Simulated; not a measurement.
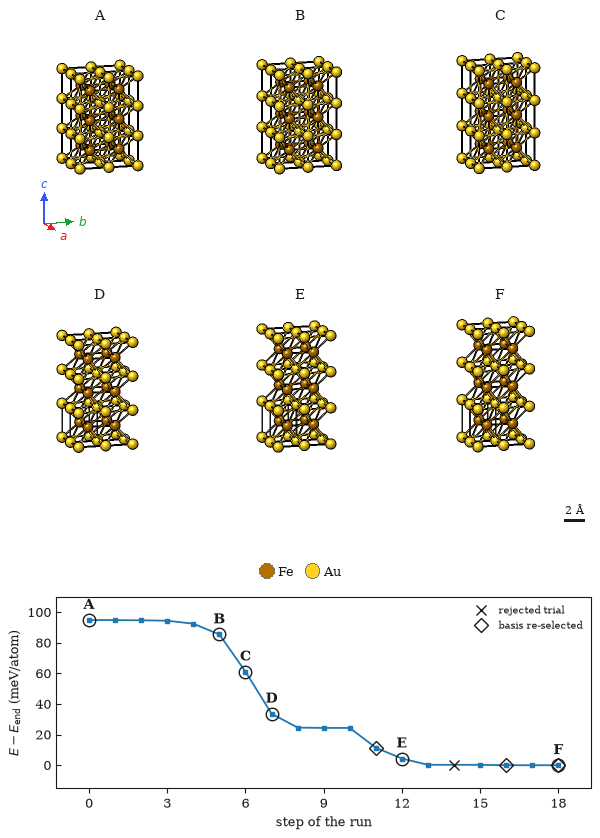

Frames of a relaxation of solid FeAu (a generated structure, set up in P4/mmm), marked on the history of the run. A ball-and-stick model of the cell of the calculation, repeated 2 × 2 × 3 with one cell outlined, seen slightly off an axis.

Case: Hg → Au, Mn → Fe on all its sites, cell and atoms relaxed.

All numbers below come from DFT PBEsol, scalar-relativistic, plane waves, PAW. Set-up: plane-wave cutoff 420 eV; k-point mesh 14 × 14 × 14; occupations gaussian; smearing width 0.1 eV; collinear spin; cell and atoms relaxed; force threshold 0.01 eV/Å; at most 60 steps.

Describe the path.

The energy falls by 94.9 meV per atom in 14 accepted moves (18 points after the start). All forces vanish by symmetry, so only the cell relaxes. Pressure: 0.68 GPa at the start and 0.01 GPa at the end. The line search rejected the trial step at point 14 of the run, counted from 0. The SCF was repeated 3 times at an unchanged geometry on a basis and grid sized afresh for the cell, which shifted the energy by 12.9 meV per atom at most. The atoms keep their places relative to the cell (all moves are under 0.005 Å). The volume changes by −0.6 %, with a = b 3.070 → 2.732 Å (−11.0 %), c 3.077 → 3.863 Å (+25.5 %). Some distances before and after: Au–Au 3.077 → 3.863 Å, Fe–Fe 3.077 → 3.863 Å, Au–Au 3.070 → 2.732 Å, Fe–Fe 3.070 → 2.732 Å. The space group (tolerance 0.01 Å) goes from Pm-3m (No. 221) to P4/mmm (No. 123). From step 0 to 5: volume +0.6 %, energy −9.5 meV per atom. From step 5 to 6: volume −0.7 %, energy −24.3 meV per atom. From step 6 to 7: volume −1.1 %, energy −27.5 meV per atom. From step 7 to 12: volume +0.5 %, energy −29.3 meV per atom. From step 12 to 18: volume +0.2 %, energy −4.4 meV per atom.

```json
{"step": "0", "E − E(0), meV/atom": "0.00", "pressure, GPa": "0.68", "volume, Å³/atom": "14.500", "note": ""}
{"step": "1", "E − E(0), meV/atom": "-0.09", "pressure, GPa": "-0.32", "volume, Å³/atom": "14.584", "note": ""}
{"step": "2", "E − E(0), meV/atom": "-0.19", "pressure, GPa": "-0.11", "volume, Å³/atom": "14.566", "note": ""}
{"step": "3", "E − E(0), meV/atom": "-0.49", "pressure, GPa": "-0.20", "volume, Å³/atom": "14.575", "note": ""}
{"step": "4", "E − E(0), meV/atom": "-2.43", "pressure, GPa": "-0.49", "volume, Å³/atom": "14.601", "note": ""}
{"step": "5", "E − E(0), meV/atom": "-9.46", "pressure, GPa": "-0.52", "volume, Å³/atom": "14.590", "note": ""}
{"step": "6", "E − E(0), meV/atom": "-33.77", "pressure, GPa": "0.11", "volume, Å³/atom": "14.483", "note": ""}
{"step": "7", "E − E(0), meV/atom": "-61.23", "pressure, GPa": "1.38", "volume, Å³/atom": "14.323", "note": ""}
{"step": "8", "E − E(0), meV/atom": "-70.32", "pressure, GPa": "0.17", "volume, Å³/atom": "14.313", "note": ""}
{"step": "9", "E − E(0), meV/atom": "-70.54", "pressure, GPa": "-0.02", "volume, Å³/atom": "14.342", "note": ""}
{"step": "10", "E − E(0), meV/atom": "-70.55", "pressure, GPa": "0.01", "volume, Å³/atom": "14.343", "note": ""}
{"step": "11", "E − E(0), meV/atom": "-83.49", "pressure, GPa": "1.55", "volume, Å³/atom": "14.343", "note": "same geometry, new basis"}
{"step": "12", "E − E(0), meV/atom": "-90.54", "pressure, GPa": "0.77", "volume, Å³/atom": "14.392", "note": ""}
{"step": "13", "E − E(0), meV/atom": "-94.62", "pressure, GPa": "0.43", "volume, Å³/atom": "14.375", "note": ""}
{"step": "14", "E − E(0), meV/atom": "-94.57", "pressure, GPa": "-0.51", "volume, Å³/atom": "14.458", "note": "rejected"}
{"step": "15", "E − E(0), meV/atom": "-94.65", "pressure, GPa": "0.01", "volume, Å³/atom": "14.412", "note": ""}
{"step": "16", "E − E(0), meV/atom": "-94.90", "pressure, GPa": "0.06", "volume, Å³/atom": "14.412", "note": "same geometry, new basis"}
{"step": "17", "E − E(0), meV/atom": "-94.90", "pressure, GPa": "0.01", "volume, Å³/atom": "14.415", "note": ""}
{"step": "18", "E − E(0), meV/atom": "-94.91", "pressure, GPa": "0.01", "volume, Å³/atom": "14.415", "note": "same geometry, new basis"}
```

Timing: the PBEsol cell relaxation behind this (2 atoms in its input) needed 3.4 min of wall time on one thread (processor not recorded). Launch command: `dft run input.yaml --threads 1 --pin off --max-ram 1331MiB --backend cpu --events-out ev --progress --plain --runs-dir out`. The program was a development build.
